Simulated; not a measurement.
System: MgI₂, space group P-3m1 (No. 164).

Structure:
```xyz
3
Lattice="4.1400 0.0000 0.0000 -2.0700 3.5853 0.0000 0.0000 0.0000 6.8800" Properties=species:S:1:pos:R:3 pbc="T T T"
I     2.0700    1.1951    5.1600
I     0.0000    2.3902    1.7200
Mg    0.0000    0.0000    0.0000
```

Method: plane-wave DFT, no spin polarisation; energies at scaled volumes of the given cell, shape and fractions fixed, counted from the fit's minimum, third-order Birch-Murnaghan fit. Level: PBEsol.

k mesh 8×8×4; occupations Fermi–Dirac; smearing width 0.05 eV; potentials built-in PAW; wave cutoff 420 eV; density cutoff 1680 eV.

Predict the energy and pressure against volume. The volume takes the values 32.00, 32.68, 33.36, 34.04, 34.72, 35.40, 36.08 Å³/atom.

A third-order Birch–Murnaghan fit gives V0 = 33.13 Å³/atom, B0 = 31.7 GPa and B′ = 4.5. The energy is 4.05 meV/atom at volume 32.00 Å³/atom and 22.37 meV/atom at 36.08 Å³/atom; the lowest computed point is at volume 33.36 Å³/atom (0.16 meV/atom). The pressure falls from 1.19 GPa at volume 32.00 Å³/atom to −2.24 GPa at 36.08 Å³/atom, and changes sign near 33.13 Å³/atom.

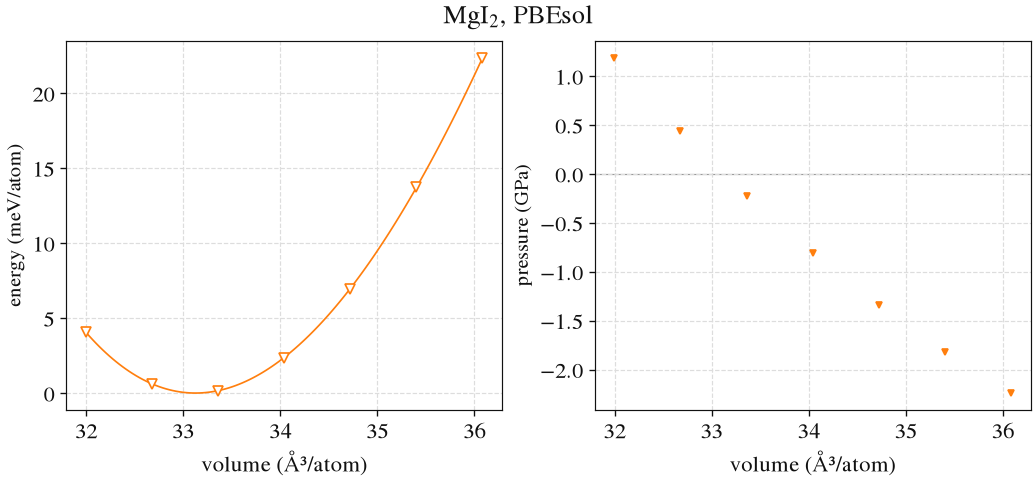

Limits of the calculation: the atomic fractions, and in a volume scan the shape, are frozen while scaling, which makes layered, chain and framework solids too stiff.

The PBEsol equation of state behind this (3 atoms in its input) took 10 s of wall time on 2 threads of Intel Xeon 6975P-C (Granite Rapids). The host was shared, so the time is rough. The program was a development build.
